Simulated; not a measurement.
# SnP: a line through a two-coordinate scan

One line of a two-coordinate grid on SnP (I4mm, No. 107; 2 atoms in the cell): lattice constant a (and b) is varied, at lattice constant c = 6.410 Å.

Computed with an electronic-structure code (DFT PBE, scalar-relativistic, plane waves, PAW, unless a step's input says otherwise).

4 further runs of the same task are left out: 4 set aside as unsound or not needed.

## 1. The system as given

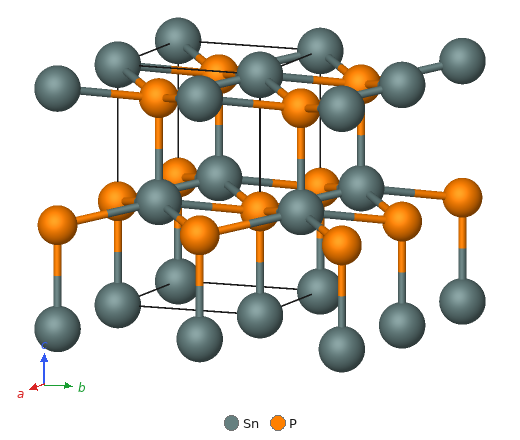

Start, viewed slightly off an axis; tin teal, phosphorus orange. 2×2×1 cells are drawn. Atoms on the faces are drawn again on the opposite ones. The cell drawn here is the conventional one.

Coordinates:

```
CELL_PARAMETERS angstrom
-1.93289 1.93289 3.05221
1.93289 -1.93289 3.05221
1.93289 1.93289 -3.05221
ATOMIC_POSITIONS crystal
Sn 0.99817 0.99817 0.00000
P 0.42983 0.42983 0.00000
```

It is the result of an earlier relaxation at this level (volume 22.81 Å³/atom; gap on the mesh: none (metal)).

## 2. Plan of the line

The energy is mapped over the lattice constants a and c of the conventional cell.

First coordinate, lattice constant a (and b): 5 values from 3.750 to 3.982 Å. Second coordinate, lattice constant c: 5 values from 5.799 to 6.410 Å.

Nothing else is relaxed (fractional coordinates fixed). Energies count from the relaxed crystal. Points are written as (first, second).

## 3. The run at (3.750 Å, 6.410 Å)

Input file input.yaml:

```yaml
crystal:
  lattice:
    - [-1.8749, 1.8749, 3.20485]
    - [1.8749, -1.8749, 3.20485]
    - [1.8749, 1.8749, -3.20485]
  atoms:
    - { symbol: Sn, position: [0.998166219, 0.998166219, 0.0] }
    - { symbol: P, position: [0.429833781, 0.429833781, 0.0] }
basis:
  ecutwfc: 420
kpoints:
  mp_grid: { grid: [16, 16, 16] }
hamiltonian:
  xc: pbe
scf:
  occupations: { method: gaussian, width: 0.15 }
output:
  forces: true
  stress: true
  eigenvalues: true
```

Started as:

```
> dft run input.yaml --threads 1 --pin off --max-ram 2048MiB --backend cpu --events-out ev --progress --plain --runs-dir out
```

What it wrote, cut to the lines that bear on the results:

```text
Warning: RAYON_NUM_THREADS=1 ignored (pool sized by the plan → 1); use --threads N
[...]
Pseudopotentials: kind: paw
Pseudopotential: Sn, paw, valence charge 14, recommended cutoff 420 eV (normal), Sn.paw
Pseudopotential: P, paw, valence charge 5, recommended cutoff 420 eV (normal), P.paw
Functional definition: PBE
[...]
Crystal: 2 atoms, lattice volume = 45.063 Å³
Basis set: ecut = 420 eV, 863 PW (Γ), exchange–correlation on 60×60×60 points (8 copies of the dense FFT grid, shifted against one another)
Bands: 14, of which v1, the nominal top of the filled ones, is band 10 counted from 1 (9 counted from 0)
Symmetry: 8 space group operations
Space group: I4mm (ITA 107), of the structure as read, at distance tolerance 3.6e-5 Å
k-points: 349 of 4096 (time reversal used)
[...]
SCF iter   1: F=—  HF=-6779.846885 eV  |F-HF|=—  |Δ(HF+E_count)|=         —  Δρ=1.68e-3  dr2=1.02e-3  ethr=1.77e-3  ⟨swp⟩=5.7  Hψ=29520  notcnv=0
[...]
SCF iter   6: F=-6779.846379 eV  HF=-6779.846379 eV  |F-HF|=2.01e-8  |Δ(HF+E_count)|=   4.80e-9  Δρ=1.14e-5  dr2=4.50e-8  ethr=5.26e-10  ⟨swp⟩=8.8  Hψ=28045  notcnv=0
[...]
SCF converged after 6 iterations
Free energy (F): -6779.846379 eV
[...]
E sigma→0 (E₀):  -6779.842854 eV
Entropy (-TS):   -0.007051 eV (-3.525 meV/atom)
Fermi energy:    9.877606 eV
[...]
--- Forces (eV/Å), atoms counted from 1 ---
  atom   1  Sn    -0.00000000     0.00000000     0.45797182
  atom   2  P      0.00000000     0.00000000    -0.45801077
[...]
--- Stress (GPa, compression-positive) ---
        6.652816       0.000000      -0.000000
        0.000000       6.652816      -0.000000
       -0.000000      -0.000000      -5.059590
  P = ⅓ Tr σ = 2.7487 GPa (27.487 kbar)
--- Band table (eV; the first three rows and the last of 349) ---
  k-point 0: bands = ["-11.9500", "-11.9229", "-11.9061", "-11.9061", "-11.9014", "-3.4148", "7.7800", "7.9372", "7.9372", "8.9016", "12.3247", "14.5851", "14.8720", "14.8720"]
[...]
```

Wall time 17 s (1 thread of Arm Neoverse V2, shared host); peak memory 0.52 GiB.

That is 46.8 meV/atom from the zero.

## 4. Point (3.808 Å, 6.410 Å)

input.yaml: that of step 3 with these lines changed.

```diff
@@ -2,5 +2,5 @@
   lattice:
-    - [-1.8749, 1.8749, 3.20485]
-    - [1.8749, -1.8749, 3.20485]
-    - [1.8749, 1.8749, -3.20485]
+    - [-1.9039, 1.9039, 3.20485]
+    - [1.9039, -1.9039, 3.20485]
+    - [1.9039, 1.9039, -3.20485]
   atoms:
```

Started as:

```
> dft run input.yaml --threads 1 --pin off --max-ram 2048MiB --backend cpu --events-out ev --progress --plain --runs-dir out
```

What it wrote, cut to the lines that bear on the results:

```text
Warning: RAYON_NUM_THREADS=1 ignored (pool sized by the plan → 1); use --threads N
[...]
Pseudopotentials: kind: paw
Pseudopotential: Sn, paw, valence charge 14, recommended cutoff 420 eV (normal), Sn.paw
Pseudopotential: P, paw, valence charge 5, recommended cutoff 420 eV (normal), P.paw
Functional definition: PBE
[...]
Crystal: 2 atoms, lattice volume = 46.468 Å³
Basis set: ecut = 420 eV, 903 PW (Γ), exchange–correlation on 60×60×60 points (8 copies of the dense FFT grid, shifted against one another)
Bands: 14, of which v1, the nominal top of the filled ones, is band 10 counted from 1 (9 counted from 0)
Symmetry: 8 space group operations
Space group: I4mm (ITA 107), of the structure as read, at distance tolerance 3.6e-5 Å
k-points: 349 of 4096 (time reversal used)
[...]
SCF iter   1: F=—  HF=-6779.887477 eV  |F-HF|=—  |Δ(HF+E_count)|=         —  Δρ=1.66e-3  dr2=1.08e-3  ethr=1.77e-3  ⟨swp⟩=5.8  Hψ=29477  notcnv=0
[...]
SCF iter   6: F=-6779.886921 eV  HF=-6779.886921 eV  |F-HF|=7.31e-9  |Δ(HF+E_count)|=   6.43e-8  Δρ=7.23e-6  dr2=2.09e-8  ethr=5.26e-10  ⟨swp⟩=7.9  Hψ=26959  notcnv=0
[...]
SCF converged after 6 iterations
Free energy (F): -6779.886921 eV
[...]
E sigma→0 (E₀):  -6779.883412 eV
Entropy (-TS):   -0.007019 eV (-3.509 meV/atom)
Fermi energy:    9.364329 eV
[...]
--- Forces (eV/Å), atoms counted from 1 ---
  atom   1  Sn    -0.00000000    -0.00000000     0.40977598
  atom   2  P      0.00000000     0.00000000    -0.40979854
[...]
--- Stress (GPa, compression-positive) ---
        2.722495       0.000000      -0.000000
        0.000000       2.722495      -0.000000
       -0.000000      -0.000000      -5.346283
  P = ⅓ Tr σ = 0.0329 GPa (0.329 kbar)
--- Band table (eV; the first three rows and the last of 349) ---
  k-point 0: bands = ["-12.3635", "-12.3414", "-12.3280", "-12.3280", "-12.3231", "-3.5934", "7.0863", "7.5864", "7.5864", "8.4720", "12.0381", "14.2421", "14.2970", "14.2970"]
[...]
```

Wall time 17 s (1 thread of Arm Neoverse V2, shared host); peak memory 0.53 GiB.

Energy on the map's scale: 26.5 meV/atom.

## 5. Grid point (3.866 Å, 6.410 Å)

input.yaml: that of step 4 with these lines changed.

```diff
@@ -2,5 +2,5 @@
   lattice:
-    - [-1.9039, 1.9039, 3.20485]
-    - [1.9039, -1.9039, 3.20485]
-    - [1.9039, 1.9039, -3.20485]
+    - [-1.9328946112, 1.9328946112, 3.20485]
+    - [1.9328946112, -1.9328946112, 3.20485]
+    - [1.9328946112, 1.9328946112, -3.20485]
   atoms:
```

Started as:

```
> dft run input.yaml --threads 1 --pin off --max-ram 2048MiB --backend cpu --events-out ev --progress --plain --runs-dir out
```

What it wrote, cut to the lines that bear on the results:

```text
Warning: RAYON_NUM_THREADS=1 ignored (pool sized by the plan → 1); use --threads N
[...]
Pseudopotentials: kind: paw
Pseudopotential: Sn, paw, valence charge 14, recommended cutoff 420 eV (normal), Sn.paw
Pseudopotential: P, paw, valence charge 5, recommended cutoff 420 eV (normal), P.paw
Functional definition: PBE
[...]
Crystal: 2 atoms, lattice volume = 47.894 Å³
Basis set: ecut = 420 eV, 943 PW (Γ), exchange–correlation on 60×60×60 points (8 copies of the dense FFT grid, shifted against one another)
Bands: 14, of which v1, the nominal top of the filled ones, is band 10 counted from 1 (9 counted from 0)
Symmetry: 8 space group operations
Space group: I4mm (ITA 107), of the structure as read, at distance tolerance 3.6e-5 Å
k-points: 349 of 4096 (time reversal used)
[...]
SCF iter   1: F=—  HF=-6779.896894 eV  |F-HF|=—  |Δ(HF+E_count)|=         —  Δρ=1.56e-3  dr2=1.10e-3  ethr=1.77e-3  ⟨swp⟩=5.8  Hψ=29389  notcnv=0
[...]
SCF iter   6: F=-6779.896155 eV  HF=-6779.896155 eV  |F-HF|=2.82e-9  |Δ(HF+E_count)|=   5.15e-8  Δρ=7.00e-6  dr2=1.97e-8  ethr=5.26e-10  ⟨swp⟩=7.6  Hψ=24016  notcnv=0
[...]
SCF converged after 6 iterations
Free energy (F): -6779.896155 eV
[...]
E sigma→0 (E₀):  -6779.892644 eV
Entropy (-TS):   -0.007023 eV (-3.511 meV/atom)
Fermi energy:    8.871218 eV
[...]
--- Forces (eV/Å), atoms counted from 1 ---
  atom   1  Sn    -0.00000000     0.00000000     0.37353694
  atom   2  P      0.00000000    -0.00000000    -0.37355015
[...]
--- Stress (GPa, compression-positive) ---
       -0.534310       0.000000      -0.000000
        0.000000      -0.534310       0.000000
       -0.000000       0.000000      -5.566043
  P = ⅓ Tr σ = -2.2116 GPa (-22.116 kbar)
--- Band table (eV; the first three rows and the last of 349) ---
  k-point 0: bands = ["-12.7629", "-12.7464", "-12.7346", "-12.7346", "-12.7307", "-3.7671", "6.4257", "7.2532", "7.2532", "8.0497", "11.7690", "13.7382", "13.7382", "13.9159"]
[...]
```

It took 18 s on 1 thread of Arm Neoverse V2, shared host; peak memory 0.53 GiB.

That is 21.9 meV/atom from the zero.

## 6. Point (3.924 Å, 6.410 Å)

input.yaml: that of step 5 with these lines changed.

```diff
@@ -2,5 +2,5 @@
   lattice:
-    - [-1.9328946112, 1.9328946112, 3.20485]
-    - [1.9328946112, -1.9328946112, 3.20485]
-    - [1.9328946112, 1.9328946112, -3.20485]
+    - [-1.9619, 1.9619, 3.20485]
+    - [1.9619, -1.9619, 3.20485]
+    - [1.9619, 1.9619, -3.20485]
   atoms:
```

Started as:

```
> dft run input.yaml --threads 1 --pin off --max-ram 2048MiB --backend cpu --events-out ev --progress --plain --runs-dir out
```

What it wrote, cut to the lines that bear on the results:

```text
Warning: RAYON_NUM_THREADS=1 ignored (pool sized by the plan → 1); use --threads N
[...]
Pseudopotentials: kind: paw
Pseudopotential: Sn, paw, valence charge 14, recommended cutoff 420 eV (normal), Sn.paw
Pseudopotential: P, paw, valence charge 5, recommended cutoff 420 eV (normal), P.paw
Functional definition: PBE
[...]
Crystal: 2 atoms, lattice volume = 49.343 Å³
Basis set: ecut = 420 eV, 951 PW (Γ), exchange–correlation on 60×60×60 points (8 copies of the dense FFT grid, shifted against one another)
Bands: 14, of which v1, the nominal top of the filled ones, is band 10 counted from 1 (9 counted from 0)
Symmetry: 8 space group operations
Space group: I4mm (ITA 107), of the structure as read, at distance tolerance 3.7e-5 Å
k-points: 349 of 4096 (time reversal used)
[...]
SCF iter   1: F=—  HF=-6779.879630 eV  |F-HF|=—  |Δ(HF+E_count)|=         —  Δρ=1.54e-3  dr2=1.19e-3  ethr=1.77e-3  ⟨swp⟩=5.9  Hψ=29339  notcnv=0
[...]
SCF iter   6: F=-6779.878808 eV  HF=-6779.878808 eV  |F-HF|=6.31e-9  |Δ(HF+E_count)|=   1.17e-8  Δρ=8.91e-6  dr2=4.16e-8  ethr=5.26e-10  ⟨swp⟩=7.8  Hψ=24501  notcnv=0
[...]
SCF converged after 6 iterations
Free energy (F): -6779.878808 eV
[...]
E sigma→0 (E₀):  -6779.875291 eV
Entropy (-TS):   -0.007032 eV (-3.516 meV/atom)
Fermi energy:    8.399552 eV
[...]
--- Forces (eV/Å), atoms counted from 1 ---
  atom   1  Sn    -0.00000000    -0.00000000     0.34657048
  atom   2  P      0.00000000     0.00000000    -0.34658636
[...]
--- Stress (GPa, compression-positive) ---
       -3.206869       0.000000      -0.000000
        0.000000      -3.206869      -0.000000
       -0.000000       0.000000      -5.742433
  P = ⅓ Tr σ = -4.0521 GPa (-40.521 kbar)
--- Band table (eV; the first three rows and the last of 349) ---
  k-point 0: bands = ["-13.1486", "-13.1381", "-13.1265", "-13.1265", "-13.1244", "-3.9365", "5.7973", "6.9368", "6.9368", "7.6354", "11.5149", "13.1942", "13.1942", "13.6055"]
[...]
```

It took 18 s on 1 thread of Arm Neoverse V2, shared host; peak memory 0.54 GiB.

On the map this point reads 30.6 meV/atom.

## 7. The run at (3.982 Å, 6.410 Å)

input.yaml: that of step 6 with these lines changed.

```diff
@@ -2,5 +2,5 @@
   lattice:
-    - [-1.9619, 1.9619, 3.20485]
-    - [1.9619, -1.9619, 3.20485]
-    - [1.9619, 1.9619, -3.20485]
+    - [-1.9909, 1.9909, 3.20485]
+    - [1.9909, -1.9909, 3.20485]
+    - [1.9909, 1.9909, -3.20485]
   atoms:
```

Started as:

```
> dft run input.yaml --threads 1 --pin off --max-ram 2048MiB --backend cpu --events-out ev --progress --plain --runs-dir out
```

What it wrote, cut to the lines that bear on the results:

```text
Warning: RAYON_NUM_THREADS=1 ignored (pool sized by the plan → 1); use --threads N
[...]
Pseudopotentials: kind: paw
Pseudopotential: Sn, paw, valence charge 14, recommended cutoff 420 eV (normal), Sn.paw
Pseudopotential: P, paw, valence charge 5, recommended cutoff 420 eV (normal), P.paw
Functional definition: PBE
[...]
Crystal: 2 atoms, lattice volume = 50.812 Å³
Basis set: ecut = 420 eV, 991 PW (Γ), exchange–correlation on 60×60×60 points (8 copies of the dense FFT grid, shifted against one another)
Bands: 14, of which v1, the nominal top of the filled ones, is band 10 counted from 1 (9 counted from 0)
Symmetry: 8 space group operations
Space group: I4mm (ITA 107), of the structure as read, at distance tolerance 3.7e-5 Å
k-points: 349 of 4096 (time reversal used)
[...]
SCF iter   1: F=—  HF=-6779.840009 eV  |F-HF|=—  |Δ(HF+E_count)|=         —  Δρ=1.51e-3  dr2=1.26e-3  ethr=1.77e-3  ⟨swp⟩=5.9  Hψ=29169  notcnv=0
[...]
SCF iter   6: F=-6779.839056 eV  HF=-6779.839056 eV  |F-HF|=4.02e-9  |Δ(HF+E_count)|=   1.76e-9  Δρ=9.56e-6  dr2=5.42e-8  ethr=5.26e-10  ⟨swp⟩=7.9  Hψ=24824  notcnv=0
[...]
SCF converged after 6 iterations
Free energy (F): -6779.839056 eV
[...]
E sigma→0 (E₀):  -6779.835501 eV
Entropy (-TS):   -0.007109 eV (-3.555 meV/atom)
Fermi energy:    7.950849 eV
[...]
--- Forces (eV/Å), atoms counted from 1 ---
  atom   1  Sn    -0.00000000     0.00000000     0.32683089
  atom   2  P      0.00000000     0.00000000    -0.32684649
[...]
--- Stress (GPa, compression-positive) ---
       -5.378558       0.000000      -0.000000
        0.000000      -5.378558      -0.000000
       -0.000000      -0.000000      -5.886755
  P = ⅓ Tr σ = -5.5480 GPa (-55.480 kbar)
--- Band table (eV; the first three rows and the last of 349) ---
  k-point 0: bands = ["-13.5209", "-13.5165", "-13.5043", "-13.5041", "-13.5041", "-4.1018", "5.2002", "6.6359", "6.6359", "7.2301", "11.2739", "12.6645", "12.6645", "13.3101"]
[...]
```

Wall time 18 s (1 thread of Arm Neoverse V2, shared host); peak memory 0.54 GiB.

On the map this point reads 50.4 meV/atom.

## 8. Changing settings: ecutwfc 600 eV

input.yaml: that of step 7 with these lines changed.

```diff
@@ -9,3 +9,3 @@
 basis:
-  ecutwfc: 420
+  ecutwfc: "600 eV"
 kpoints:
@@ -18,3 +18,3 @@
   forces: true
+  eigenvalues: true
   stress: true
-  eigenvalues: true
```

Started as:

```
> dft run input.yaml --threads 1 --pin off --max-ram 2048MiB --backend cpu --events-out ev --progress --plain --runs-dir out
```

What it wrote, cut to the lines that bear on the results:

```text
Warning: RAYON_NUM_THREADS=1 ignored (pool sized by the plan → 1); use --threads N
[...]
Pseudopotentials: kind: paw
Pseudopotential: Sn, paw, valence charge 14, recommended cutoff 420 eV (normal), Sn.paw
Pseudopotential: P, paw, valence charge 5, recommended cutoff 420 eV (normal), P.paw
Functional definition: PBE
[...]
Crystal: 2 atoms, lattice volume = 50.812 Å³
Basis set: ecut = 600 eV, 1653 PW (Γ), exchange–correlation on 72×72×72 points (8 copies of the dense FFT grid, shifted against one another)
Bands: 14, of which v1, the nominal top of the filled ones, is band 10 counted from 1 (9 counted from 0)
Symmetry: 8 space group operations
Space group: I4mm (ITA 107), of the structure as read, at distance tolerance 3.7e-5 Å
k-points: 349 of 4096 (time reversal used)
[...]
SCF iter   1: F=—  HF=-6779.841284 eV  |F-HF|=—  |Δ(HF+E_count)|=         —  Δρ=1.48e-3  dr2=1.25e-3  ethr=1.77e-3  ⟨swp⟩=5.9  Hψ=29661  notcnv=0
[...]
SCF iter   6: F=-6779.840534 eV  HF=-6779.840534 eV  |F-HF|=1.67e-8  |Δ(HF+E_count)|=   4.10e-8  Δρ=1.11e-5  dr2=6.74e-8  ethr=5.26e-10  ⟨swp⟩=8.5  Hψ=26197  notcnv=0
[...]
SCF converged after 6 iterations
Free energy (F): -6779.840534 eV
[...]
E sigma→0 (E₀):  -6779.836979 eV
Entropy (-TS):   -0.007109 eV (-3.555 meV/atom)
Fermi energy:    7.950718 eV
[...]
--- Forces (eV/Å), atoms counted from 1 ---
  atom   1  Sn    -0.00000000    -0.00000000     0.32693191
  atom   2  P      0.00000000    -0.00000000    -0.32695380
[...]
--- Stress (GPa, compression-positive) ---
       -5.384626       0.000000      -0.000000
        0.000000      -5.384626       0.000000
       -0.000000       0.000000      -5.890699
  P = ⅓ Tr σ = -5.5533 GPa (-55.533 kbar)
--- Band table (eV; the first three rows and the last of 349) ---
  k-point 0: bands = ["-13.5217", "-13.5174", "-13.5052", "-13.5050", "-13.5050", "-4.1019", "5.2002", "6.6355", "6.6355", "7.2298", "11.2736", "12.6642", "12.6642", "13.3096"]
[...]
```

It took 34 s on 1 thread of Arm Neoverse V2, shared host; peak memory 0.71 GiB.

```tsv
run	ending	energy change	pressure (GPa)	gap (eV)	force (eV/Å)	cycles	time
step 7	converged	0	-5.5	0.00	0.33	6	18 s
variant	converged	-0.7 meV/atom	-5.6	0.00	0.33	6	34 s
```

Changing the cutoff moves the energy by -0.7 meV/atom. More plane waves (600 against 420 eV) lower the energy, so the reference carries about that much basis error. Cost: 34 s against 18 s.

## 9. What came out

| lattice constant a (and b) (Å) | step | energy (meV/atom) | slope (meV/atom per Å) | pressure (GPa) | largest force on an atom (eV/Å) |
| --- | --- | --- | --- | --- | --- |
| 3.750 | 3 | 46.8 | −499 | 2.7 | 0.458 |
| 3.808 | 4 | 26.5 | −207 | 0.0 | 0.410 |
| 3.866 | 5 | 21.9 | 41 | −2.2 | 0.374 |
| 3.924 | 6 | 30.6 | 252 | −4.1 | 0.347 |
| 3.982 | 7 | 50.4 | 428 | −5.5 | 0.327 |

Energies count from the relaxed crystal. Slopes come from the forces (and the stress, where the cell changes), not from differences of energies.

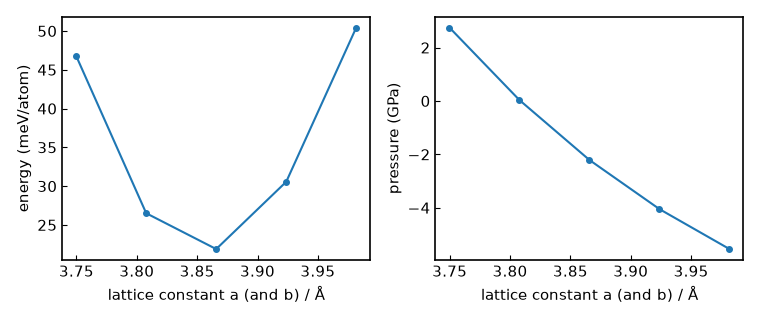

Energy and pressure along the line.

```tsv
run	outcome
step 8, run with ecutwfc 600 eV (against step 7)	-0.7 meV/atom
```

The lowest point of the line is at 3.866 Å, 21.9 meV/atom from the zero. Energies and slopes round the minimum, fitted together, put the minimum at 3.8554 Å, with a curvature of about 4100 meV/atom per Å². The highest point computed, at 3.982 Å, lies 28.6 meV/atom above the lowest. This is one cut through a surface in two coordinates; the map's lowest point lies off it. A rigid map gives upper bounds: relaxing the other coordinates can only lower a point.
